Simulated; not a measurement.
Run report: SnAu5, single-point calculation

SnAu5 (R32, 6 atoms in the cell), computed with DFT PBEsol, scalar-relativistic, plane waves, PAW, no spin polarisation.

The structure derives from an entry of the Crystallography Open Database.

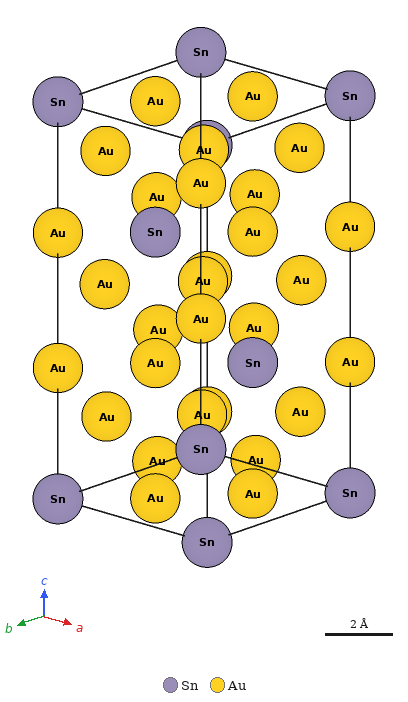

*The structure (spheres-only view of the cell 3 times as large as that of the calculation, set on its symmetry axes, seen at an oblique angle). An atom can appear more than once, as a periodic image.*

Summary:

| quantity | value |
| --- | --- |
| outcome | converged |
| space group (tolerance 0.01 Å) | R32 (155) |
| electrons treated | 109 |
| free energy | −70985.6095 eV |
| Fermi energy | 19.306 eV |
| gap on the k-point mesh | none (metallic) |
| pressure | 0.00 GPa |
| largest force (length of the vector) | 0.002 eV/Å |
| hardware | 2 threads of Intel Xeon @ 2.50GHz (Skylake/Cascade Lake), 189 GiB of memory available, shared host |
| wall time | 2.4 min (CPU time 4.7 min) |
| peak memory | 1.1 GiB |

Remarks:

Spin–orbit coupling is left out, which matters for Au.

Input file:
```yaml
crystal:
  lattice:
    - [2.5445706254, 1.4691085355, 4.7822425033]
    - [-2.5445706254, 1.4691085355, 4.7822425033]
    - [0.0, -2.9382170711, 4.7822425033]
  atoms:
    - { symbol: Sn, position: [0.0, 0.0, 0.0] }
    - { symbol: Au, position: [0.6702831382, 0.6702831382, 0.6702831382] }
    - { symbol: Au, position: [0.3297168618, 0.3297168618, 0.3297168618] }
    - { symbol: Au, position: [0.5, 0.1728531254, 0.8271468746] }
    - { symbol: Au, position: [0.8271468746, 0.5, 0.1728531254] }
    - { symbol: Au, position: [0.1728531254, 0.8271468746, 0.5] }
basis:
  ecutwfc: 420
kpoints:
  mp_grid: { grid: [12, 12, 12] }
hamiltonian:
  xc: pbesol
scf:
  occupations: { method: gaussian, width: 0.15 }
output:
  forces: true
  stress: true
  eigenvalues: true
  write_density: true
  write_potential: true
  elf: true
  volumetric_format: npy
```

Run as:
```bash
dft run input.yaml --threads 2 --pin off --max-ram 5120MiB --backend cpu --events-out ev --progress --plain --runs-dir out
```

What the program printed:
```
Engine: dft, x86_64-unknown-linux-gnu
Pseudopotentials: kind: paw
Pseudopotential: Sn, paw, valence charge 14, recommended cutoff 420 eV (normal), Sn.paw
Pseudopotential: Au, paw, valence charge 19, recommended cutoff 420 eV (normal), Au.paw
Functional definition: PBEsol
  exchange = pbesol_x
  correlation = pbesol_c
Crystal: 6 atoms, lattice volume = 107.263 Å³
Basis set: ecut = 420 eV, 2121 PW (Γ), exchange–correlation on 80×80×80 points (8 copies of the dense FFT grid, shifted against one another)
Bands: 66, of which v1, the nominal top of the filled ones, is band 55 counted from 1 (54 counted from 0)
Symmetry: 6 space group operations
Space group: R32 (ITA 155), of the structure as read, at distance tolerance 4.8e-5 Å
k-points: 189 of 1728 (time reversal used)
Non-local potential: Sn, projectors of the file, l = 0: 2, l = 1: 2, l = 2: 2, l = 3: 2
Non-local potential: Au, projectors of the file, l = 0: 3, l = 1: 2, l = 2: 2, l = 3: 1
PAW form: soft (Blöchl's): semilocal exchange-correlation on the pseudo side does not see the compensation charge
PAW frozen core: Sn, regenerated for the run's functional, and the local potential with it (the file was generated under x = pbe(κ = 0.804, μ = 0.2195149727645171), c = pbe(β = 0.06672455060314922))
PAW frozen core: Au, regenerated for the run's functional, and the local potential with it (the file was generated under x = pbe(κ = 0.804, μ = 0.2195149727645171), c = pbe(β = 0.06672455060314922))
PAW one-centre angular grid: Sn, 590 points (default); XC on 64 Gauss nodes
PAW one-centre angular grid: Au, 590 points (default); XC on 64 Gauss nodes
Initial density: superposition of atomic densities (neutral atoms: chi_scale 0, normalization atom), corrected by the library's trained network
Initial wavefunctions: pseudopotential atomic-orbital guess
Functional: x = pbesol(κ = 0.804, μ = 0.12345679012345678), c = pbesol(β = 0.046)
SCF iter   1: F=—  HF=-70985.615378 eV  |F-HF|=—  |Δ(HF+E_count)|=         —  Δρ=5.38e-3  dr2=2.41e-2  ethr=1.77e-3  ⟨swp⟩=6.4  Hψ=44596  notcnv=0  defer=169
preconditioner: auto → Kerker (q_TF=auto, 2.736 Å⁻¹)  [metal: Δε(μ)=0.002 eV  Ē_g=12.484 eV  σ=0.150 eV  W_gap=0.01  n_scr=34 (ndim 8)  ℏωp=29.8 eV  f_vac=0.000  D(μ)=1.81/eV (n_scr^D=14)]
SCF iter   2: F=—  HF=-70985.610732 eV  |F-HF|=—  |Δ(HF+E_count)|=   4.65e-3  Δρ=2.55e-3  dr2=4.81e-3  ethr=2.21e-5  ⟨swp⟩=2.5  Hψ=20374  notcnv=0  defer=164
SCF iter   3: F=—  HF=-70985.609590 eV  |F-HF|=—  |Δ(HF+E_count)|=   1.14e-3  Δρ=5.63e-4  dr2=3.39e-4  ethr=4.41e-6  ⟨swp⟩=2.1  Hψ=16897  notcnv=0  defer=164
SCF iter   4: F=—  HF=-70985.609538 eV  |F-HF|=—  |Δ(HF+E_count)|=   5.14e-5  Δρ=1.18e-4  dr2=4.00e-5  ethr=3.11e-7  ⟨swp⟩=2.7  Hψ=21491  notcnv=0  defer=164
SCF iter   5: F=—  HF=-70985.609548 eV  |F-HF|=—  |Δ(HF+E_count)|=   1.01e-5  Δρ=4.47e-5  dr2=4.22e-6  ethr=3.67e-8  ⟨swp⟩=2.2  Hψ=17303  notcnv=0  defer=164
SCF iter   6: F=—  HF=-70985.609547 eV  |F-HF|=—  |Δ(HF+E_count)|=   1.24e-6  Δρ=1.47e-5  dr2=2.41e-7  ethr=3.87e-9  ⟨swp⟩=2.0  Hψ=18101  notcnv=0  defer=164
SCF iter   7: F=-70985.609547 eV  HF=-70985.609547 eV  |F-HF|=1.50e-8  |Δ(HF+E_count)|=   4.82e-8  Δρ=3.94e-6  dr2=2.32e-8  ethr=9.17e-11  ⟨swp⟩=13.8  Hψ=90332  notcnv=0
SCF 1 converged in 7 iterations: F = -70985.609547 eV  dr2 = 2.32e-8
  greatest PAW one-centre occupation: 1.001 electrons in one spin orbital (limit 2), on the Au atom at site 5 (counted from 0), in its partial waves of l = 0
```

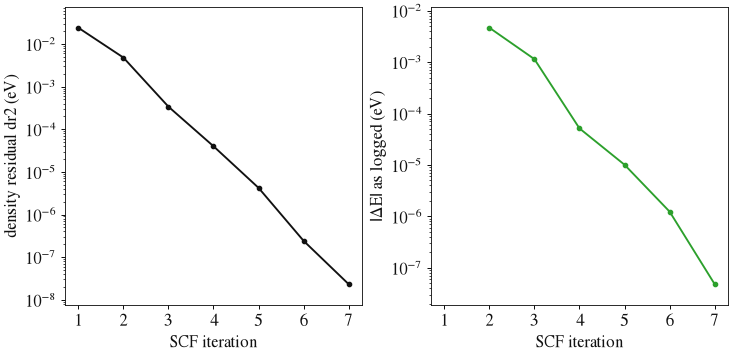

*Convergence of the self-consistent field: density residual dr2 and size of the energy change against the SCF iteration.*

The residual falls at every step.

```
SCF converged after 7 iterations
Free energy (F): -70985.609547 eV
Harris-Foulkes:  -70985.609547 eV  (|F-HF|=1.50e-8)
Internal energy: -70985.589248 eV  (E = F + TS)
E sigma→0 (E₀):  -70985.599398 eV
Entropy (-TS):   -0.020299 eV (-3.383 meV/atom)
Fermi energy:    19.305860 eV
--- Per-component energies (eV) ---
  E_band       = -1151.718019
  E_kinetic    = 3212.358278
  E_local      = -9584.985155  (includes V_loc(G=0)·N_el)
  E_nonlocal   = 356.813671
  E_hartree    = 4255.392543
  E_xc         = -1513.236459
  E_vxc        = -1471.510821  (∫ρ·V_xc dr)
  E_paw        = -51895.111601  (= ΣΔE_a)
  E_vpaw       = -2175.175683  (= ΣTr[D̂ρ^β])
  E_aug_tail   = 0.006919  (compensation charges beyond the density's cutoff)
  E_ewald      = -15818.659680
  E_core_change = 1.832235  (= ΣΔE_core)
  E_smearing   = -0.020299  (= −TS)
  E_closure    = 0.000000  (closes the sum)
  Σ components = -70985.609547   (vs F -70985.609547, Δ=0.00e0)
--- Forces (eV/Å), atoms counted from 1 ---
  atom   1  Sn     0.00000000     0.00000000     0.00000000
  atom   2  Au     0.00000000    -0.00000000     0.00019436
  atom   3  Au     0.00000000     0.00000000    -0.00019436
  atom   4  Au     0.00099718    -0.00172716    -0.00000000
  atom   5  Au     0.00099718     0.00172716     0.00000000
  atom   6  Au    -0.00199435    -0.00000000     0.00000000
  max |Σ_I F_I| component: 1.38e-16 eV/Å
--- Stress (GPa, compression-positive) ---
       -0.009153      -0.000000      -0.000000
       -0.000000      -0.009153      -0.000000
       -0.000000      -0.000000       0.007709
  P = ⅓ Tr σ = -0.0035 GPa (-0.035 kbar)
--- Band table (eV; the first three rows and the last of 189) ---
  k-point 0: bands = ["-86.5028", "-86.4982", "-86.3939", "-86.3872", "-86.3872", "-37.9637", "-37.9637", "-37.9333", "-37.8983", "-37.8983", "-37.8838", "-37.8304", "-37.8304", "-37.8297", "-37.7905", "-37.7905", "-37.7837", "-37.7506", "-37.7049", "-37.7049", "-2.3711", "-2.3653", "-2.3653", "-2.3584", "-2.3584", "8.2447", "11.8251", "13.1229", "13.1229", "13.1899", "13.3482", "13.3482", "13.5612", "14.1776", "14.3081", "14.3081", "14.4393", "14.4393", "14.5758", "14.7755", "14.7755", "15.0340", "15.1175", "15.1175", "15.5072", "15.5072", "16.2198", "16.2198", "16.5716", "16.6866", "16.6866", "17.0047", "18.5843", "20.5386", "20.5386", "20.9606", "21.3883", "21.8680", "21.8680", "23.2001", "23.2001", "23.7135", "23.9911", "25.1944", "25.1944", "31.1883"]
  k-point 1: bands = ["-86.5027", "-86.4982", "-86.3938", "-86.3873", "-86.3873", "-37.9647", "-37.9623", "-37.9320", "-37.8989", "-37.8978", "-37.8843", "-37.8369", "-37.8311", "-37.8242", "-37.7914", "-37.7890", "-37.7805", "-37.7504", "-37.7078", "-37.7057", "-2.3707", "-2.3658", "-2.3654", "-2.3590", "-2.3578", "8.3115", "11.8632", "12.9401", "13.0759", "13.1213", "13.2732", "13.5033", "13.7283", "14.0302", "14.1959", "14.3470", "14.4033", "14.4638", "14.6568", "14.7626", "14.8194", "15.0115", "15.1531", "15.2183", "15.4619", "15.5128", "15.9949", "16.2453", "16.5291", "16.6672", "16.7141", "17.3380", "18.5766", "19.9548", "20.2961", "21.0038", "21.2352", "22.0328", "22.4201", "22.9066", "22.9557", "23.4959", "24.5298", "25.6393", "25.8926", "30.4887"]
  k-point 2: bands = ["-86.5025", "-86.4984", "-86.3934", "-86.3875", "-86.3874", "-37.9662", "-37.9596", "-37.9284", "-37.9004", "-37.8966", "-37.8855", "-37.8428", "-37.8327", "-37.8207", "-37.7919", "-37.7854", "-37.7734", "-37.7496", "-37.7161", "-37.7079", "-2.3698", "-2.3672", "-2.3658", "-2.3596", "-2.3573", "8.5079", "11.9453", "12.6535", "12.9203", "13.0816", "13.2412", "13.6295", "13.7765", "13.8796", "14.1794", "14.2513", "14.3726", "14.5204", "14.6701", "14.7939", "14.9377", "15.0479", "15.2240", "15.2970", "15.3702", "15.4952", "15.8067", "16.2841", "16.4931", "16.6364", "16.7557", "17.7974", "18.3822", "19.3790", "19.7684", "20.9960", "21.1991", "21.9208", "22.2095", "22.4059", "23.1551", "24.4175", "25.6849", "26.5829", "26.9374", "29.4577"]
  k-point 188: bands = ["-86.5026", "-86.4982", "-86.3941", "-86.3872", "-86.3872", "-37.9603", "-37.9603", "-37.8951", "-37.8951", "-37.8709", "-37.8705", "-37.8516", "-37.8346", "-37.8346", "-37.8090", "-37.7919", "-37.7919", "-37.7802", "-37.7061", "-37.7061", "-2.3678", "-2.3662", "-2.3662", "-2.3574", "-2.3574", "9.4338", "10.9028", "13.0376", "13.0376", "13.2584", "13.2584", "13.4210", "13.5980", "13.8909", "14.0382", "14.0382", "14.4029", "14.4066", "14.4555", "14.4555", "15.0058", "15.0058", "15.0581", "15.0581", "15.1384", "16.0398", "16.0398", "16.3704", "16.3704", "16.4441", "16.4441", "16.5736", "18.4485", "20.2047", "20.2047", "20.6884", "21.2435", "21.2435", "24.4652", "24.6722", "24.6722", "25.5408", "26.1013", "26.1013", "28.1899", "28.2681"]
```

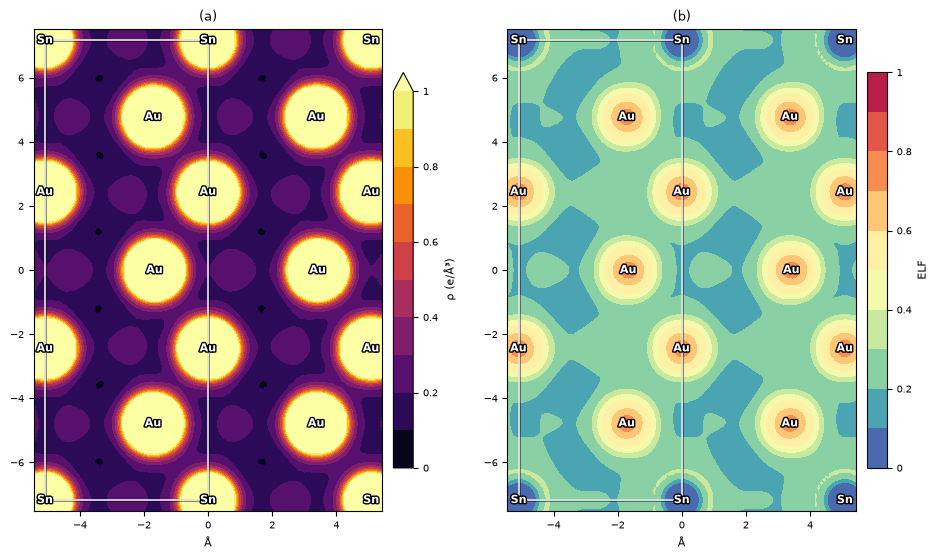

*(a) valence charge density (pseudo); (b) electron localisation function on the (100) plane of the conventional cell.*

The section cuts through Sn and Au sites. Au–Au (2.90 Å): ρ is about 0.28 e/Å³ halfway; the ELF is about 0.20 at the midpoint (no localised pair between them). Sn–Au (2.94 Å): ρ is about 0.26 e/Å³ halfway; the ELF is about 0.25 at the midpoint (no shared electron pair). Au–Au (2.96 Å): the density is about 0.26 e/Å³ at the midpoint; the ELF is about 0.20 at the midpoint (no shared electron pair). Away from the nuclei the density in this plane falls to 0.1 e/Å³ at its lowest. The strong features right at Au lie inside the PAW spheres (semicore, d or f shells) and say nothing about bonding. In a PAW calculation such maps are meaningful between the atoms, not at the nuclei.

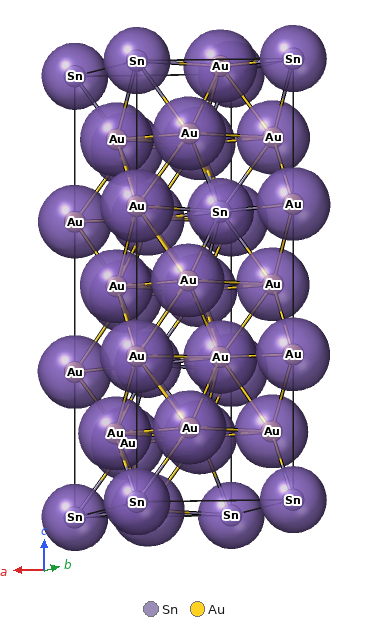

*Isosurface of the valence pseudo-density at 0.4 e/Å³ (purple), seen at an oblique angle. Sticks mark near contacts. The outline is the cell set on symmetry axes.*

At this value the density breaks into separate islands; it holds about 85 % of the electrons treated as valence (semicore included). It is pinched off along the Au–Au (2.88 Å), Sn–Au (2.94 Å) and Au–Au (2.94 Å) contacts. On the grid the lowest density along these lines, outside the cores, is 0.29 e/Å³ (Au–Au, 2.88 Å), 0.25 e/Å³ (Sn–Au, 2.94 Å) and 0.27 e/Å³ (Au–Au, 2.94 Å).
